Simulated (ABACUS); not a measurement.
# Geometry relaxation of CsI (part 2 of 2)

CsI (Pm-3m, 2 atoms in the cell); Kohn-Sham DFT of a periodic cell, r2SCAN, SG15 ONCV 1.2 PBE, no spin polarisation (ABACUS 3.10.1); cutoff 1115.67 eV, 4×4×4 k-mesh, fermi-dirac of 0.05 eV. The structure derives from an entry of the Crystallography Open Database.

Geometry of the input (Å; fractional positions):
```
4.5667  0.0000  0.0000
0.0000  4.5667  0.0000
0.0000  0.0000  4.5667
Cs 0.0000  0.0000  0.0000
I  0.5000  0.5000  0.5000
```

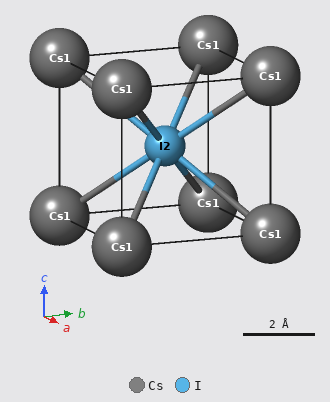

The geometry at step 1 of the log (ball-and-stick view of the cell of the calculation, seen slightly off an axis; atoms are numbered from 1 in the order of the input).

What the program printed, continued:
```
 Density error is 0.00129621674752
                          Error Threshold = 4.33988220298e-05
----------------------------------------------------------
     Energy           Rydberg                 eV
----------------------------------------------------------
 E_KohnSham     -238.6345279313      -3246.7893194060
 E_Harris       -238.6390375022      -3246.8506752653
 E_Fermi        0.4703416216         6.3993260607
----------------------------------------------------------

 PW ALGORITHM --------------- ION=   1  ELEC=   4--------------------------------

 Density error is 6.21589485059e-05
                          Error Threshold = 4.98544902893e-06
----------------------------------------------------------
     Energy           Rydberg                 eV
----------------------------------------------------------
 E_KohnSham     -238.6348711742      -3246.7939894648
 E_Harris       -238.6658662467      -3247.2156990610
 E_Fermi        0.4677311075         6.3638081944
----------------------------------------------------------

 PW ALGORITHM --------------- ION=   1  ELEC=   5--------------------------------

 Density error is 2.14791714294e-06
                          Error Threshold = 2.39072878869e-07
----------------------------------------------------------
     Energy           Rydberg                 eV
----------------------------------------------------------
 E_KohnSham     -238.6348931486      -3246.7942884416
 E_Harris       -238.6235114355      -3246.6394322915
 E_Fermi        0.4676973144         6.3633484153
----------------------------------------------------------

 PW ALGORITHM --------------- ION=   1  ELEC=   6--------------------------------

 Density error is 3.7562256289e-07
                          Error Threshold = 8.26121978054e-09
----------------------------------------------------------
     Energy           Rydberg                 eV
----------------------------------------------------------
 E_KohnSham     -238.6348940007      -3246.7943000356
 E_Harris       -238.6427599203      -3246.9013213627
 E_Fermi        0.4679403303         6.3666548166
----------------------------------------------------------

 PW ALGORITHM --------------- ION=   1  ELEC=   7--------------------------------

 Density error is 3.4089930311e-08
                          Error Threshold = 1.44470216496e-09
----------------------------------------------------------
     Energy           Rydberg                 eV
----------------------------------------------------------
 E_KohnSham     -238.6348940416      -3246.7943005926
 E_Harris       -238.6369728387      -3246.8225840781
 E_Fermi        0.4678998259         6.3661037257
----------------------------------------------------------

 PW ALGORITHM --------------- ION=   1  ELEC=   8--------------------------------

 Density error is 8.07683039228e-10
                          Error Threshold = 1.31115116581e-10
----------------------------------------------------------
     Energy           Rydberg                 eV
----------------------------------------------------------
 E_KohnSham     -238.6348940521      -3246.7943007351
 E_KS(sigma->0) -238.6348940521      -3246.7943007351
 E_Harris       -238.6346389272      -3246.7908295828
 E_band         -31.3886683916       -427.0647427584
 E_one_elec     -129.6386839777      -1763.8247833183
 E_Hartree      66.6456660552        906.7608053558
 E_xc           -25.5583714821       -347.7394837578
 E_Ewald        -150.0835046474      -2041.9908390147
 E_entropy(-TS) 0.0000000000         0.0000000000
 E_descf        0.0000000000         0.0000000000
 E_exx          0.0000000000         0.0000000000
 E_Fermi        0.4678793721         6.3658254373
----------------------------------------------------------

 charge density convergence is achieved
 final etot is -3246.7943007 eV
 EFERMI = 6.3658254373 eV

 STATE ENERGY(eV) AND OCCUPATIONS    NSPIN == 1
[... levels at 3 further k points ...]

------------------------------------------------------------------------------------------
 TOTAL-FORCE (eV/Angstrom)
------------------------------------------------------------------------------------------
                       Cs1         0.0000000000         0.0000000000         0.0000000000
                        I1         0.0000000000         0.0000000000         0.0000000000
------------------------------------------------------------------------------------------

----------------------------------------------------------------
 TOTAL-STRESS (KBAR)
----------------------------------------------------------------
         1.1365352905        -0.0000000000         0.0000000000
        -0.0000000000         1.1365352905         0.0000000000
         0.0000000000         0.0000000000         1.1365352905
----------------------------------------------------------------
 TOTAL-PRESSURE: 1.136535 KBAR

 Largest gradient in force is 0.000000 eV/A.
 Threshold is 0.010000 eV/A.

 Largest gradient in stress is 1.136535 kbar.
 Threshold is 0.500000 kbar.

 Relaxation is not converged yet!
DIRECT COORDINATES
    atom                   x                   y                   z     mag                  vx                  vy                  vz
taud_Cs1            0.0000000000        0.0000000000        0.0000000000  0.0000        0.0000000000        0.0000000000        0.0000000000
taud_I1            0.5000000000        0.5000000000        0.5000000000  0.0000        0.0000000000        0.0000000000        0.0000000000

                          Volume (Bohr^3) = 645.955667
                             Volume (A^3) = 95.720640

 Lattice vectors: (Cartesian coordinate: in unit of a_0)
            +4.574413           +0.000000           -0.000000
            +0.000000           +4.574413           +0.000000
            -0.000000           +0.000000           +4.574413
 Reciprocal vectors: (Cartesian coordinate: in unit of 2 pi/a_0)
            +0.218607           -0.000000           +0.000000
            -0.000000           +0.218607           -0.000000
            +0.000000           -0.000000           +0.218607

 -------------------------------------------
 STEP OF RELAXATION : 2
 -------------------------------------------

[... set-up of the moved cell ...]

 PW ALGORITHM --------------- ION=   2  ELEC=   1--------------------------------
 Notice: Threshold on eigenvalues was too large.
 hsover_error=0.260000 > DRHO=0.000004
 Origin diag ethr = 0.010000
 New diag ethr = 0.000000

 Density error is 0.000000697644
                          Error Threshold = 0.000000013947
----------------------------------------------------------
     Energy           Rydberg                 eV
----------------------------------------------------------
 E_KohnSham     -238.6348966383      -3246.7943359218
 E_Harris       -238.6575840546      -3247.1030140564
 E_Fermi        0.4633723423         6.3045041513
----------------------------------------------------------

[... 3 further cycles ...]
 PW ALGORITHM --------------- ION=   2  ELEC=   5--------------------------------

 Density error is 0.000000000130
                          Error Threshold = 0.000000000071
----------------------------------------------------------
     Energy           Rydberg                 eV
----------------------------------------------------------
 E_KohnSham     -238.6349111044      -3246.7945327429
 E_KS(sigma->0) -238.6349111044      -3246.7945327429
 E_Harris       -238.6349754026      -3246.7954075651
 E_band         -31.4784880216       -428.2868015183
 E_one_elec     -130.0562836241      -1769.5065179917
 E_Hartree      66.8078448950        908.9673616729
 E_xc           -25.5560255569       -347.7075658072
 E_Ewald        -149.8304468185      -2038.5478106169
 E_entropy(-TS) 0.0000000000         0.0000000000
 E_descf        0.0000000000         0.0000000000
 E_exx          0.0000000000         0.0000000000
 E_Fermi        0.4636214392         6.3078932876
----------------------------------------------------------

 charge density convergence is achieved
 final etot is -3246.79453274292 eV
 EFERMI = 6.30789328762 eV

 STATE ENERGY(eV) AND OCCUPATIONS    NSPIN == 1
 1/3 kpoint (Cartesian) = 0.00000 0.00000 0.00000 (8121 pws)
       1     -38.035861       0.031250
       2     -38.035861       0.031250
       3     -38.035861       0.031250
       4     -38.031530       0.031250
       5     -38.031530       0.031250
       6     -17.042079       0.031250
       7      -7.141073       0.031250
       8      -3.219527       0.031250
       9      -3.219527       0.031250
      10      -3.219527       0.031250
      11       3.921181       0.031250
      12       3.921181       0.031250
      13       3.921181       0.031250
      14       8.531784       0.000000
      15       8.763310       0.000000
      16       8.763310       0.000000
      17      12.557015       0.000000

 2/3 kpoint (Cartesian) = 0.05465 0.00000 0.00000 (8069 pws)
       1     -38.035885       0.187500
       2     -38.035885       0.187500
       3     -38.035859       0.187500
       4     -38.031528       0.187500
       5     -38.031398       0.187500
       6     -17.029825       0.187500
       7      -7.142897       0.187500
       8      -3.298566       0.187500
       9      -3.188501       0.187500
      10      -3.188501       0.187500
      11       3.122957       0.187500
      12       3.853078       0.187500
      13       3.853078       0.187500
      14       9.128215       0.000000
      15       9.648029       0.000000
      16      10.006253       0.000000
      17      12.429121       0.000000

 3/3 kpoint (Cartesian) = 0.10930 0.00000 0.00000 (8008 pws)
       1     -38.035909       0.093750
       2     -38.035909       0.093750
       3     -38.035856       0.093750
       4     -38.031527       0.093750
       5     -38.031266       0.093750
       6     -17.017492       0.093750
       7      -7.147353       0.093750
       8      -3.363147       0.093750
       9      -3.156883       0.093750
      10      -3.156883       0.093750
      11       2.518544       0.093750
      12       3.782121       0.093750
      13       3.782121       0.093750
      14       9.749742       0.000000
      15      11.190641       0.000000
      16      11.294249       0.000000
      17      11.618393       0.000000

------------------------------------------------------------------------------------------
 TOTAL-FORCE (eV/Angstrom)
------------------------------------------------------------------------------------------
                       Cs1         0.0000000000         0.0000000000         0.0000000000
                        I1         0.0000000000         0.0000000000         0.0000000000
------------------------------------------------------------------------------------------

----------------------------------------------------------------
 TOTAL-STRESS (KBAR)
----------------------------------------------------------------
         0.4368851354         0.0000000000        -0.0000000000
         0.0000000000         0.4368851354         0.0000000000
        -0.0000000000         0.0000000000         0.4368851354
----------------------------------------------------------------
 TOTAL-PRESSURE: 0.436885 KBAR

 Largest gradient in force is 0.000000 eV/A.
 Threshold is 0.010000 eV/A.

 Largest gradient in stress is 0.436885 kbar.
 Threshold is 0.500000 kbar.

 Relaxation is converged!

 --------------------------------------------
 !FINAL_ETOT_IS -3246.7945327429174540 eV
 --------------------------------------------
```

Standard output:
```
ABACUS v3.10.1

               Atomic-orbital Based Ab-initio Computation at UStc

 dft_functional readin is: MGGA_X_R2SCAN+MGGA_C_R2SCAN
 dft_functional in pseudopot file is: PBE
 Please make sure this is what you need
 dft_functional readin is: MGGA_X_R2SCAN+MGGA_C_R2SCAN
 dft_functional in pseudopot file is: PBE
 Please make sure this is what you need

%%%%%%%%%%%%%%%%%%%%%%%%%%%%%%%%%%%%%%%%%%%%%%%%%%%%%%%%%%%%%%%%%%%%%%%%%%%%%%%%%%%%%%%%%%%%%%%%%%%%%%%%%
 Warning: the number of valence electrons in pseudopotential > 1 for Cs: [Xe] 6s1
 Warning: the number of valence electrons in pseudopotential > 7 for I: [Kr] 4d10 5s2 5p5
 Pseudopotentials with additional electrons can yield (more) accurate outcomes, but may be less efficient.
 If you're confident that your chosen pseudopotential is appropriate, you can safely ignore this warning.
%%%%%%%%%%%%%%%%%%%%%%%%%%%%%%%%%%%%%%%%%%%%%%%%%%%%%%%%%%%%%%%%%%%%%%%%%%%%%%%%%%%%%%%%%%%%%%%%%%%%%%%%%

 UNIFORM GRID DIM        : 50 * 50 * 50
 UNIFORM GRID DIM(BIG)   : 50 * 50 * 50
func,idMGGA_X_R2SCAN 497
func,idMGGA_C_R2SCAN 498
 ---------------------------------------------------------
 Cell relaxation calculations
 ---------------------------------------------------------
 SPIN    KPOINTS         PROCESSORS  THREADS
 1       10              4           4
 ---------------------------------------------------------
 Use plane wave basis
 ---------------------------------------------------------
 ELEMENT NATOM       XC
 Cs      1
 I       1
 ---------------------------------------------------------
 Initial plane wave basis and FFT box
 ---------------------------------------------------------
 -------------------------------------------
 STEP OF RELAXATION : 1
 -------------------------------------------
 START CHARGE      : atomic
 ITER       ETOT/eV          EDIFF/eV         DRHO         DKIN
 DA1     -3.24601505e+03   0.00000000e+00   1.9415e-01   4.6359e-01
 DA2     -3.24671348e+03  -6.98436495e-01   1.1284e-02   1.0233e-01
 DA3     -3.24678932e+03  -7.58367344e-02   1.2962e-03   7.6291e-03
 DA4     -3.24679399e+03  -4.67005884e-03   6.2159e-05   8.1051e-04
 DA5     -3.24679429e+03  -2.98976749e-04   2.1479e-06   6.3159e-04
 DA6     -3.24679430e+03  -1.15940249e-05   3.7562e-07   2.7137e-04
 DA7     -3.24679430e+03  -5.56993226e-07   3.4090e-08   4.0908e-05
 DA8     -3.24679430e+03  -1.42479742e-07   8.0768e-10   2.6879e-05
----------------------------------------------------------------
 TOTAL-STRESS (KBAR)
----------------------------------------------------------------
         1.1365352905        -0.0000000000         0.0000000000
        -0.0000000000         1.1365352905         0.0000000000
         0.0000000000         0.0000000000         1.1365352905
----------------------------------------------------------------
 TOTAL-PRESSURE: 1.136535 KBAR

 ETOT DIFF (eV)       : 0.000000
 LARGEST GRAD (eV/A)  : 0.000000
 -------------------------------------------
 STEP OF RELAXATION : 2
 -------------------------------------------
 ITER       ETOT/eV          EDIFF/eV         DRHO         DKIN
 DA1     -3.24679434e+03   0.00000000e+00   6.9764e-07   5.7689e-03
 DA2     -3.24679446e+03  -1.28484050e-04   7.9152e-07   3.6694e-03
 DA3     -3.24679453e+03  -6.37296927e-05   3.3037e-07   5.6836e-04
 DA4     -3.24679453e+03  -4.44420452e-06   1.8562e-08   7.4154e-05
 DA5     -3.24679453e+03  -1.63130145e-07   1.3029e-10   8.8289e-05
----------------------------------------------------------------
 TOTAL-STRESS (KBAR)
----------------------------------------------------------------
         0.4368851354         0.0000000000        -0.0000000000
         0.0000000000         0.4368851354         0.0000000000
        -0.0000000000         0.0000000000         0.4368851354
----------------------------------------------------------------
 TOTAL-PRESSURE: 0.436885 KBAR

 ETOT DIFF (eV)       : -0.000232
 LARGEST GRAD (eV/A)  : 0.000000
```

Trajectory as extended XYZ (Å, eV, eV/Å), 2 frames, from step=0 to step=1:
```
2
Lattice="4.5667 0.0000 0.0000 0.0000 4.5667 0.0000 0.0000 0.0000 4.5667" Properties=species:S:1:pos:R:3:forces:R:3 step=0 energy=-3246.79430 pressure_GPa=0.11
Cs    0.0000    0.0000    0.0000    0.0000   0.0000   0.0000
I     2.2833    2.2833    2.2833    0.0000   0.0000   0.0000
2
Lattice="4.5744 0.0000 -0.0000 0.0000 4.5744 0.0000 -0.0000 0.0000 4.5744" Properties=species:S:1:pos:R:3:forces:R:3 step=1 energy=-3246.79453 pressure_GPa=0.04
Cs    0.0000    0.0000    0.0000    0.0000   0.0000   0.0000
I     2.2872    2.2872    2.2872    0.0000   0.0000   0.0000
```

Summary:

| quantity | value |
| --- | --- |
| outcome | converged |
| space group (tolerance 0.01 Å) | Pm-3m (221) |
| electrons treated | 26 |
| free energy | −3246.7945 eV |
| Fermi energy | 6.308 eV |
| gap on the k-point mesh | 4.53 eV |
| pressure | 0.04 GPa |
| final volume | 95.72 Å³ |
| largest force (length of the vector) at the end | under 0.001 eV/Å |
| final cell | a = 4.574 Å, b = 4.574 Å, c = 4.574 Å, α = 90.00°, β = 90.00°, γ = 90.00° |
| hardware | 4 threads of Intel Xeon @ 2.90GHz (Ice Lake), 16 GiB of memory available, shared host |
